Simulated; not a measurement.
CaF$_{2}$

The calculation's input:

```
crystal:
  lattice:
    - [0.0, 2.710287929, 2.710287929]
    - [2.710287929, 0.0, 2.710287929]
    - [2.710287929, 2.710287929, 0.0]
  atoms:
    - { symbol: Ca, position: [0.0, 0.0, 0.0] }
    - { symbol: F, position: [0.25, 0.25, 0.25] }
    - { symbol: F, position: [0.75, 0.75, 0.75] }
basis:
  ecutwfc: 420
kpoints:
  mp_grid: { grid: [8, 8, 8] }
hamiltonian:
  xc: pbesol
scf:
  occupations: { method: fixed }
output:
  forces: true
  stress: true
  eigenvalues: true
  write_density: true
  write_potential: true
  elf: true
  volumetric_format: npy
relax:
  adjacent_minimum: "off"
  f_tol: 0.001
  max_steps: 60
  cell: { stress_tol: 0.02, p_target: 5.0 }
```

Run with:

```sh
dft run input.yaml --threads 2 --pin off --max-ram 5120MiB --backend cpu --events-out ev --progress --plain --runs-dir out
```

Below, planes, directions and counts refer to the conventional cell (a = 5.33 Å, b = 5.33 Å, c = 5.33 Å, α = 90.00°, β = 90.00°, γ = 90.00°).

The fields are those of the relaxed geometry.

Space group Fm-3m; computed pressure about 5 GPa in this cell.

The calculation used DFT PBEsol, scalar-relativistic, plane waves, PAW.

> What can the converged valence pseudo-density and electron localisation function tell about the bonding?

Ca–F (2.31 Å): the density is about 0.26 e/Å³ at the midpoint; the ELF is about 0.05 at the midpoint: a largely ionic contact.

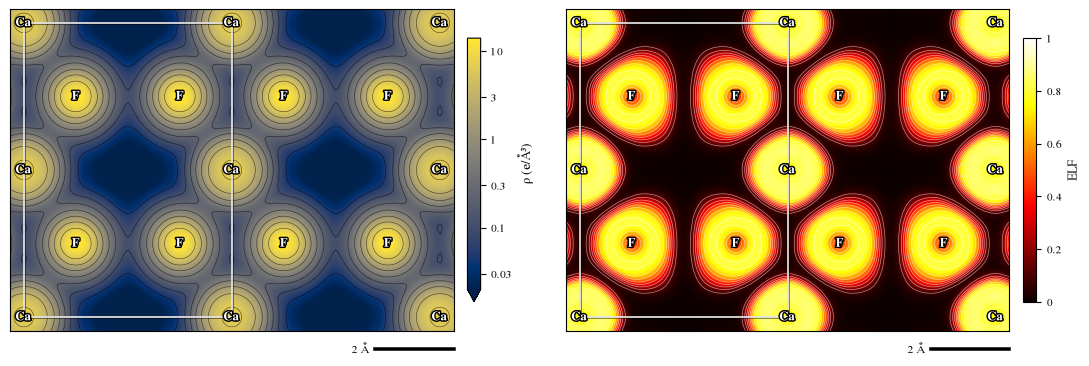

Computed valence pseudo-density and electron localisation function on the (110) plane of the conventional cell, in this order. 

Cost: a run of the PBEsol cell relaxation behind this (3 atoms in its input) took 3.9 s of wall time on 2 threads of Arm Neoverse V2, with a peak memory of 0.28 GiB. The host was shared, and the program was a development build.
